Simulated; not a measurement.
## Band-structure calculation, with input and output: MgO2

- system: MgO2 (Pa-3, 12 atoms in the cell)
- method: DFT, r2SCAN, plane waves, PAW, no spin polarisation

The structure derives from a Materials Project entry. The geometry comes from this level: r2SCAN.

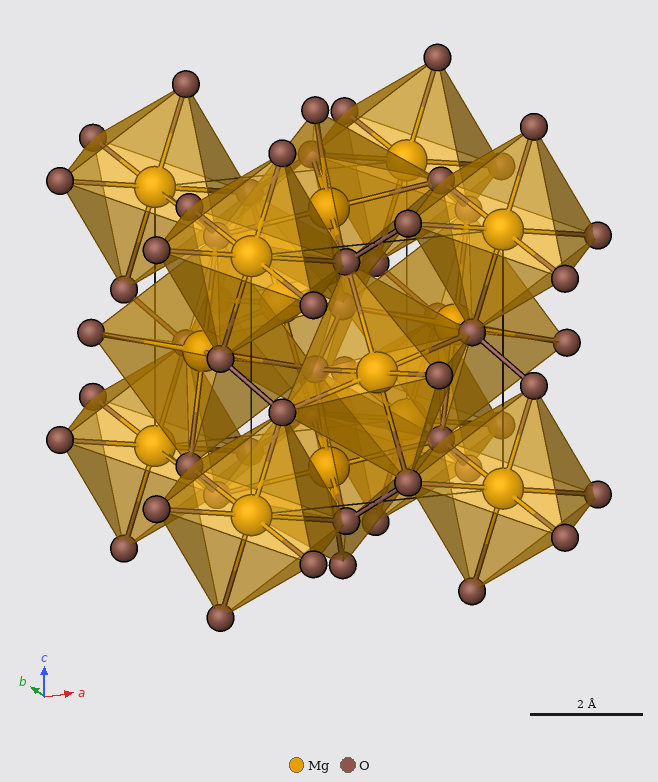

The input geometry (polyhedral view of the cell of the calculation, seen slightly off an axis; polyhedra are completed across the faces of the cell).

**Input file**
```yaml
crystal:
  lattice:
    - [4.833988168, 0.0, 0.0]
    - [0.0, 4.833988168, 0.0]
    - [0.0, 0.0, 4.833988168]
  atoms:
    - { symbol: Mg, position: [0.0, 0.5, 0.5] }
    - { symbol: Mg, position: [0.5, 0.5, 0.0] }
    - { symbol: Mg, position: [0.5, 0.0, 0.5] }
    - { symbol: Mg, position: [0.0, 0.0, 0.0] }
    - { symbol: O, position: [0.4111601936, 0.0888398064, 0.9111601936] }
    - { symbol: O, position: [0.0888398064, 0.9111601936, 0.4111601936] }
    - { symbol: O, position: [0.9111601936, 0.4111601936, 0.0888398064] }
    - { symbol: O, position: [0.5888398064, 0.5888398064, 0.5888398064] }
    - { symbol: O, position: [0.4111601936, 0.4111601936, 0.4111601936] }
    - { symbol: O, position: [0.0888398064, 0.5888398064, 0.9111601936] }
    - { symbol: O, position: [0.9111601936, 0.0888398064, 0.5888398064] }
    - { symbol: O, position: [0.5888398064, 0.9111601936, 0.0888398064] }
kpoints:
  mp_grid: { grid: [6, 6, 6] }
  band_path:
    path:
      - [0.0, 0.0, 0.0]
      - [0.0, 0.5, 0.0]
      - [0.5, 0.5, 0.0]
      - [0.5, 0.5, 0.5]
      - [0.5, 0.0, 0.0]
      - [-0.020833, 0.0, 0.0]
      - [0.229167, 0.234375, 0.234375]
      - [0.0, 0.4, 0.0]
    npoints: 1
hamiltonian:
  xc: r2scan
scf:
  occupations: { method: fixed }
  n_extra_bands: 7
output:
  forces: true
  stress: true
  eigenvalues: true
  write_density: true
  write_potential: true
  elf: true
  volumetric_format: npy
```

Run on 4 threads of Intel Xeon @ 2.50GHz (Skylake/Cascade Lake), 189 GiB of memory available, shared host.

Launched with:
```bash
dft run input.yaml --threads 4 --pin off --max-ram 7372MiB --backend cpu --events-out ev --progress --plain --runs-dir out
```

**Log**
```
scf.n_extra_bands = 7 over 44 filled bands (N_el = 88.0): the run solves 51 bands
Engine: dft, x86_64-unknown-linux-gnu
Pseudopotentials: kind: paw
Pseudopotential: Mg, paw, valence charge 10, recommended cutoff 500 eV (meta_gga), Mg.paw
Pseudopotential: O, paw, valence charge 6, recommended cutoff 500 eV (meta_gga), O.paw
Functional definition: r2SCAN
  parameter k0 = 0.174
  parameter k1 = 0.065
  parameter a1 = 4.9479
  exchange = r2scan_x(k0 = k0, k1 = k1, a1 = a1)
  correlation = r2scan_c
Crystal: 12 atoms, lattice volume = 112.958 Å³
Basis set: ecut = 500 eV, 2897 PW (Γ), exchange–correlation on 144×144×144 points (64 copies of the dense FFT grid, shifted against one another)
Bands: 51, of which v1, the nominal top of the filled ones, is band 44 counted from 1 (43 counted from 0)
Symmetry: 24 space group operations
Space group: Pa-3 (ITA 205), of the structure as read, at distance tolerance 4.8e-5 Å
k-points: 24 of 216
Non-local potential: Mg, projectors of the file, l = 0: 3, l = 1: 2, l = 2: 1
Non-local potential: O, projectors of the file, l = 0: 2, l = 1: 2, l = 2: 1
PAW form: soft (Blöchl's): semilocal exchange-correlation on the pseudo side does not see the compensation charge
PAW frozen core: Mg, regenerated for the run's functional (the file was generated under x = pbe(κ = 0.804, μ = 0.2195149727645171), c = pbe(β = 0.06672455060314922))
PAW frozen core: O, regenerated for the run's functional (the file was generated under x = pbe(κ = 0.804, μ = 0.2195149727645171), c = pbe(β = 0.06672455060314922))
PAW one-centre angular grid: Mg, 302 points (default); XC on 224 Gauss nodes
PAW one-centre angular grid: O, 302 points (default); XC on 160 Gauss nodes
Initial density: superposition of atomic densities (neutral atoms: chi_scale 0, normalization atom), corrected by the library's trained network
Initial wavefunctions: pseudopotential atomic-orbital guess
Functional: x = r2scan, c = r2scan; τ floored in thin density (d = 2e-4 eV/Å³)
SCF iter   1: F=—  HF=-12255.623861 eV  |F-HF|=—  |Δ(HF+E_count)|=         —  Δρ=8.97e-3  dr2=2.57e-2  dr2_τ=5.49e-1  ethr=1.77e-3  ⟨swp⟩=4.9  Hψ=4232  notcnv=0  defer=103
preconditioner: auto → Resta (q_TF=auto, 2.617 Å⁻¹)  ε∞=4.1  [insulator: Δε(μ)=4.682 eV  Ē_g=14.961 eV  n_scr=32 (ndim 8)  ℏωp=26.1 eV  f_vac=0.000  ε∞_Penn≈4.1]
SCF iter   2: F=—  HF=-12255.931285 eV  |F-HF|=—  |Δ(HF+E_count)|=   3.07e-1  Δρ=4.36e-3  dr2=8.64e-3  dr2_τ=9.22e-4  ethr=2.92e-5  ⟨swp⟩=3.0  Hψ=2604  notcnv=0  defer=106
SCF iter   3: F=—  HF=-12255.933208 eV  |F-HF|=—  |Δ(HF+E_count)|=   1.92e-3  Δρ=1.48e-3  dr2=1.11e-3  dr2_τ=1.81e-4  ethr=9.82e-6  ⟨swp⟩=3.0  Hψ=2271  notcnv=0  defer=109
SCF iter   4: F=—  HF=-12255.933570 eV  |F-HF|=—  |Δ(HF+E_count)|=   3.62e-4  Δρ=2.60e-4  dr2=8.24e-5  dr2_τ=6.33e-6  ethr=1.26e-6  ⟨swp⟩=2.0  Hψ=1215  notcnv=0  defer=109
SCF iter   5: F=—  HF=-12255.933582 eV  |F-HF|=—  |Δ(HF+E_count)|=   1.25e-5  Δρ=7.07e-5  dr2=4.53e-6  dr2_τ=4.17e-7  ethr=9.36e-8  ⟨swp⟩=3.0  Hψ=2018  notcnv=0  defer=69
SCF iter   6: F=-12255.933583 eV  HF=-12255.933583 eV  |F-HF|=3.23e-8  |Δ(HF+E_count)|=   7.93e-7  Δρ=9.88e-6  dr2=8.88e-8  dr2_τ=1.10e-8  ethr=1.14e-10  ⟨swp⟩=15.3  Hψ=10275  notcnv=0
SCF 1 converged in 6 iterations: F = -12255.933583 eV  dr2 = 8.88e-8
  greatest PAW one-centre occupation: 1.000 electrons in one spin orbital (limit 2), on the Mg atom at site 3 (counted from 0), in its partial waves of l = 0
NSCF: frozen V_eff on 8 k-points
SCF converged after 6 iterations
Free energy (F): -12255.933583 eV
Harris-Foulkes:  -12255.933583 eV  (|F-HF|=3.23e-8)
Internal energy: -12255.933583 eV  (E = F + TS)
E sigma→0 (E₀):  -12255.933583 eV
Fermi energy:    6.584117 eV
--- Per-component energies (eV) ---
  E_band       = -1416.570344
  E_kinetic    = 1717.351786
  E_local      = -8047.387658  (includes V_loc(G=0)·N_el)
  E_nonlocal   = 763.877688
  E_hartree    = 2777.444717
  E_xc         = -698.504833
  E_vxc        = -1008.766582  (∫ρ·V_xc dr)
  E_paw        = -2461.303192  (= ΣΔE_a)
  E_vpaw       = -462.530905  (= ΣTr[D̂ρ^β])
  E_aug_tail   = 0.008323  (compensation charges beyond the density's cutoff)
  E_vtau       = 65.972800  (kinetic-family band-sum trace: ∫τ·v_τ [+ j·A + Jᵃ·Aᵃ] dr)
  E_ewald      = -6307.060054
  E_core_change = -0.360360  (= ΣΔE_core)
  E_smearing   = -0.000000  (= −TS)
  E_closure    = 0.000000  (closes the sum)
  Σ components = -12255.933583   (vs F -12255.933583, Δ=0.00e0)
--- Forces (eV/Å), atoms counted from 1 ---
  atom   1  Mg     0.00000000    -0.00000000    -0.00000000
  atom   2  Mg     0.00000000    -0.00000000    -0.00000000
  atom   3  Mg     0.00000000    -0.00000000    -0.00000000
  atom   4  Mg     0.00000000    -0.00000000    -0.00000000
  atom   5  O      0.00016070    -0.00016070     0.00016070
  atom   6  O     -0.00016070     0.00016070     0.00016070
  atom   7  O      0.00016070     0.00016070    -0.00016070
  atom   8  O     -0.00016070    -0.00016070    -0.00016070
  atom   9  O      0.00016070     0.00016070     0.00016070
  atom  10  O     -0.00016070    -0.00016070     0.00016070
  atom  11  O      0.00016070    -0.00016070    -0.00016070
  atom  12  O     -0.00016070     0.00016070    -0.00016070
  max |Σ_I F_I| component: 2.82e-18 eV/Å
--- Stress (GPa, compression-positive) ---
        0.018589       0.000000       0.000000
        0.000000       0.018589       0.000000
        0.000000       0.000000       0.018589
  P = ⅓ Tr σ = 0.0186 GPa (0.186 kbar)
--- Band table (eV; the first three rows and the last of 24) ---
  k-point 0: bands = ["-68.7313", "-68.7297", "-68.7297", "-68.7297", "-33.8595", "-33.8595", "-33.8595", "-33.8526", "-33.8470", "-33.8470", "-33.8470", "-33.8444", "-33.8444", "-33.8386", "-33.8386", "-33.8386", "-15.5959", "-14.8119", "-14.8119", "-14.8119", "-8.9699", "-8.9699", "-8.9699", "-8.5641", "0.7405", "1.0870", "1.0870", "1.0870", "1.2980", "1.2980", "1.2980", "2.1921", "2.1921", "3.1917", "3.1917", "3.1917", "4.6996", "4.6996", "4.6996", "6.0961", "6.0961", "6.0961", "6.5841", "6.5841", "11.9604", "11.9604", "11.9604", "11.9820", "13.9605", "18.4372", "18.4372"]
  k-point 1: bands = ["-68.7312", "-68.7298", "-68.7297", "-68.7297", "-33.8587", "-33.8587", "-33.8583", "-33.8525", "-33.8478", "-33.8472", "-33.8465", "-33.8452", "-33.8442", "-33.8402", "-33.8392", "-33.8391", "-15.5436", "-14.8641", "-14.8056", "-14.8056", "-8.9709", "-8.9694", "-8.9523", "-8.6017", "0.5798", "0.6731", "0.9013", "1.0125", "1.4612", "1.5015", "1.7983", "2.0697", "2.2828", "3.0193", "3.0496", "3.2023", "4.8481", "4.9086", "4.9343", "6.0725", "6.0860", "6.1698", "6.4964", "6.5756", "11.6982", "11.8395", "11.9182", "11.9536", "14.4156", "18.2427", "18.4018"]
  k-point 2: bands = ["-68.7309", "-68.7301", "-68.7297", "-68.7297", "-33.8565", "-33.8564", "-33.8548", "-33.8524", "-33.8501", "-33.8477", "-33.8469", "-33.8454", "-33.8439", "-33.8435", "-33.8407", "-33.8405", "-15.4003", "-15.0074", "-14.7931", "-14.7930", "-8.9718", "-8.9692", "-8.8977", "-8.6963", "0.3423", "0.3439", "0.7471", "0.8618", "1.7022", "1.7800", "1.8813", "2.3032", "2.4444", "2.7449", "2.7686", "3.1563", "5.2417", "5.3342", "5.3695", "5.9941", "6.0136", "6.2126", "6.3231", "6.5403", "11.3822", "11.5704", "11.8430", "11.8832", "15.3370", "17.4033", "18.2773"]
  k-point 23: bands = ["-68.7301", "-68.7301", "-68.7301", "-68.7301", "-33.8635", "-33.8635", "-33.8635", "-33.8635", "-33.8424", "-33.8424", "-33.8424", "-33.8424", "-33.8402", "-33.8402", "-33.8402", "-33.8402", "-14.9422", "-14.9422", "-14.9422", "-14.9422", "-9.0160", "-9.0160", "-9.0160", "-9.0160", "1.0614", "1.0614", "1.0614", "1.0614", "1.0909", "1.0909", "1.0909", "1.0909", "3.1141", "3.1141", "3.1141", "3.1141", "5.8697", "5.8697", "5.8697", "5.8697", "6.0359", "6.0359", "6.0359", "6.0359", "11.8935", "11.8935", "11.8935", "11.8935", "16.9502", "16.9502", "16.9502"]
```

**File rho_z.tsv**
```
# z_ang	rho[e/angstrom^3]
# format = dft-planar-average/11
# lattice	4.833988168	0.000000000	0.000000000
# lattice	0.000000000	4.833988168	0.000000000
# lattice	0.000000000	0.000000000	4.833988168
# sites	12
# site	12	0.000000000	2.416994084	2.416994084
# site	12	2.416994084	2.416994084	0.000000000
# site	12	2.416994084	0.000000000	2.416994084
# site	12	0.000000000	0.000000000	0.000000000
# site	8	1.987543511	0.429450573	4.404537595
# site	8	0.429450573	4.404537595	1.987543511
# site	8	4.404537595	1.987543511	0.429450573
# site	8	2.846444657	2.846444657	2.846444657
# site	8	1.987543511	1.987543511	1.987543511
# site	8	0.429450573	2.846444657	4.404537595
# site	8	4.404537595	0.429450573	2.846444657
# site	8	2.846444657	4.404537595	0.429450573
0.000000	1.704871e0
0.134277	1.579211e0
0.268555	1.279006e0
0.402832	9.618567e-1
0.537110	7.264012e-1
0.671387	5.591092e-1
0.805665	4.166717e-1
0.939942	3.007685e-1
1.074220	2.312153e-1
1.208497	2.095692e-1
1.342774	2.312153e-1
1.477052	3.007685e-1
1.611329	4.166717e-1
1.745607	5.591092e-1
1.879884	7.264012e-1
2.014162	9.618567e-1
2.148439	1.279006e0
2.282717	1.579211e0
2.416994	1.704871e0
2.551272	1.579211e0
2.685549	1.279006e0
2.819826	9.618567e-1
2.954104	7.264012e-1
3.088381	5.591092e-1
3.222659	4.166717e-1
3.356936	3.007685e-1
3.491214	2.312153e-1
3.625491	2.095692e-1
3.759769	2.312153e-1
3.894046	3.007685e-1
4.028323	4.166717e-1
4.162601	5.591092e-1
4.296878	7.264012e-1
4.431156	9.618567e-1
4.565433	1.279006e0
4.699711	1.579211e0
```

**File v_z.tsv**
```
# z_ang	v_es[eV]	v_tot[eV]
# format = dft-planar-average/11
# xc	r2scan
# density_cutoff_ev	2000
# datasets	Mg=:simpson_from_first_knot:soft:shift=0	O=:simpson_from_first_knot:soft:shift=0
# lattice	4.833988168	0.000000000	0.000000000
# lattice	0.000000000	4.833988168	0.000000000
# lattice	0.000000000	0.000000000	4.833988168
# sites	12
# site	12	0.000000000	2.416994084	2.416994084
# site	12	2.416994084	2.416994084	0.000000000
# site	12	2.416994084	0.000000000	2.416994084
# site	12	0.000000000	0.000000000	0.000000000
# site	8	1.987543511	0.429450573	4.404537595
# site	8	0.429450573	4.404537595	1.987543511
# site	8	4.404537595	1.987543511	0.429450573
# site	8	2.846444657	2.846444657	2.846444657
# site	8	1.987543511	1.987543511	1.987543511
# site	8	0.429450573	2.846444657	4.404537595
# site	8	4.404537595	0.429450573	2.846444657
# site	8	2.846444657	4.404537595	0.429450573
0.000000	-4.457826e0	-1.793372e1
0.134277	-3.828979e0	-1.716150e1
0.268555	-2.370398e0	-1.519868e1
0.402832	-6.054503e-1	-1.263427e1
0.537110	1.547697e0	-9.577769e0
0.671387	3.843847e0	-6.623799e0
0.805665	5.957780e0	-3.915979e0
0.939942	7.864436e0	-1.351741e0
1.074220	9.392465e0	5.290570e-1
1.208497	9.978328e0	1.210926e0
1.342774	9.392465e0	5.290570e-1
1.477052	7.864436e0	-1.351741e0
1.611329	5.957780e0	-3.915979e0
1.745607	3.843847e0	-6.623799e0
1.879884	1.547697e0	-9.577769e0
2.014162	-6.054503e-1	-1.263427e1
2.148439	-2.370398e0	-1.519868e1
2.282717	-3.828979e0	-1.716150e1
2.416994	-4.457826e0	-1.793372e1
2.551272	-3.828979e0	-1.716150e1
2.685549	-2.370398e0	-1.519868e1
2.819826	-6.054503e-1	-1.263427e1
2.954104	1.547697e0	-9.577769e0
3.088381	3.843847e0	-6.623799e0
3.222659	5.957780e0	-3.915979e0
3.356936	7.864436e0	-1.351741e0
3.491214	9.392465e0	5.290570e-1
3.625491	9.978328e0	1.210926e0
3.759769	9.392465e0	5.290570e-1
3.894046	7.864436e0	-1.351741e0
4.028323	5.957780e0	-3.915979e0
4.162601	3.843847e0	-6.623799e0
4.296878	1.547697e0	-9.577769e0
4.431156	-6.054503e-1	-1.263427e1
4.565433	-2.370398e0	-1.519868e1
4.699711	-3.828979e0	-1.716150e1
```

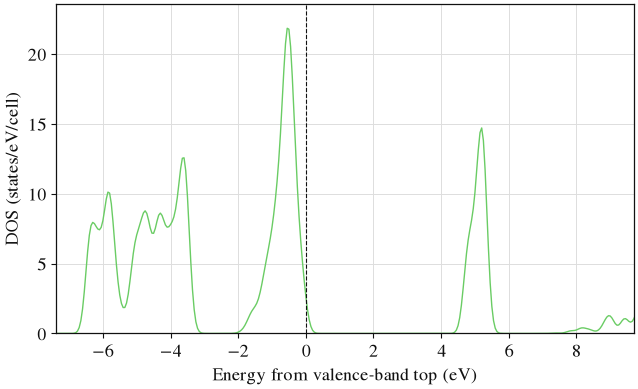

Density of states (the curve is built from the levels of the k mesh with Gaussians 0.3 eV wide, which also blur the band edges), with energies from the valence-band top. There is a gap of 4.71 eV on the k-point mesh. Small ripples come from the finite k-point mesh.

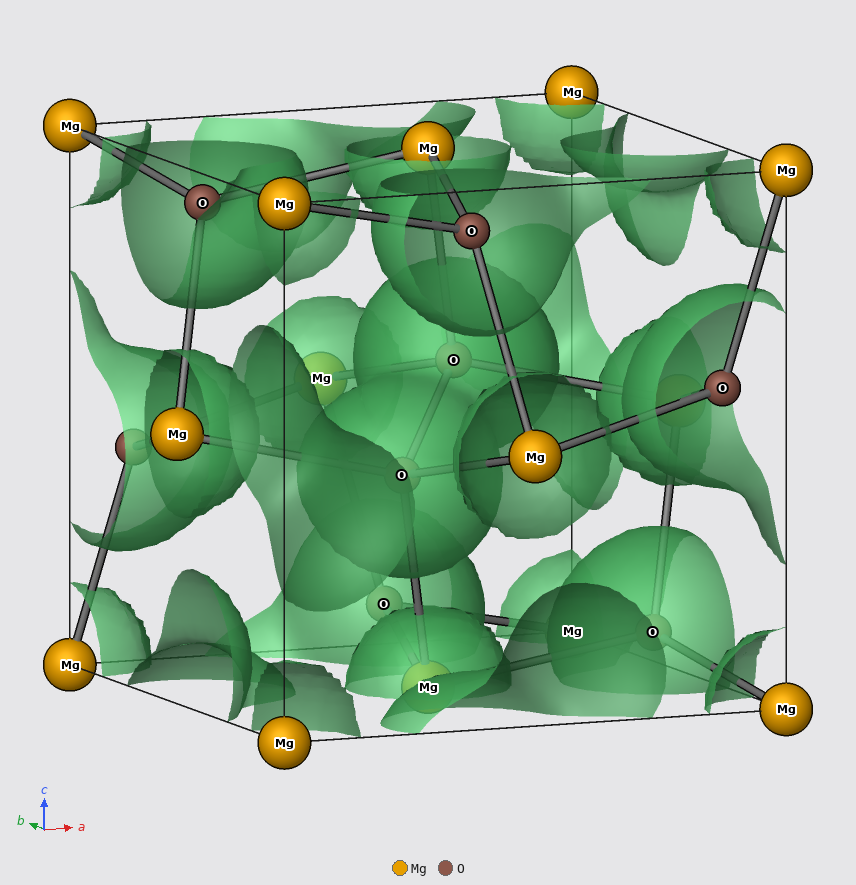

Isosurface of the valence electron density at 0.5 e/Å³ (green), seen slightly off an axis. Sticks mark near contacts. The outline is the cell set on symmetry axes. At this value the density breaks into separate islands; it holds about 85 % of the electrons treated as valence (semicore included). It is pinched off along the Mg–O (2.08 Å) contacts. On the grid the lowest density along these lines, outside the cores, is 1.7 e/Å³ (O–O, 1.49 Å) and 0.3 e/Å³ (Mg–O, 2.08 Å). The plotted fields are those of the smooth pseudo-waves, so they aren't physical inside the PAW spheres.

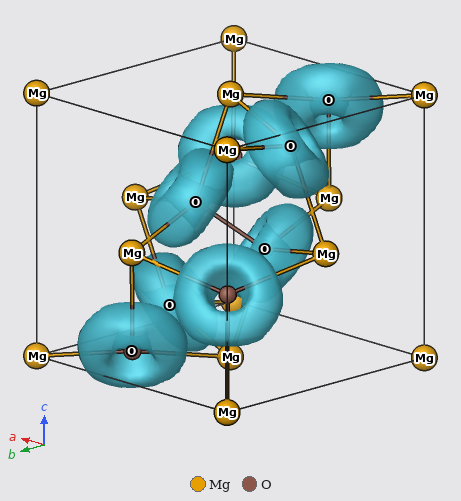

Isosurface of the ELF at 0.75 (cyan), seen at an oblique angle. Only the valence region is drawn (cores and ρ < 0.01 e/Å³ removed). Sticks mark near contacts. The outline is the cell set on symmetry axes. Values along some short contacts: Mg–O (2.08 Å): the ELF is about 0.40 at the midpoint.

**Summary**

| quantity | value |
| --- | --- |
| outcome | converged |
| space group (tolerance 0.01 Å) | Pa-3 (205) |
| electrons treated | 88 |
| free energy | −12255.9336 eV |
| Fermi energy | 6.584 eV |
| gap on the k-point mesh | 4.71 eV |
| pressure | 0.02 GPa |
| largest force (length of the vector) | under 0.001 eV/Å |
| wall time | 19 s (CPU time 42 s) |
| peak memory | 0.7 GiB |
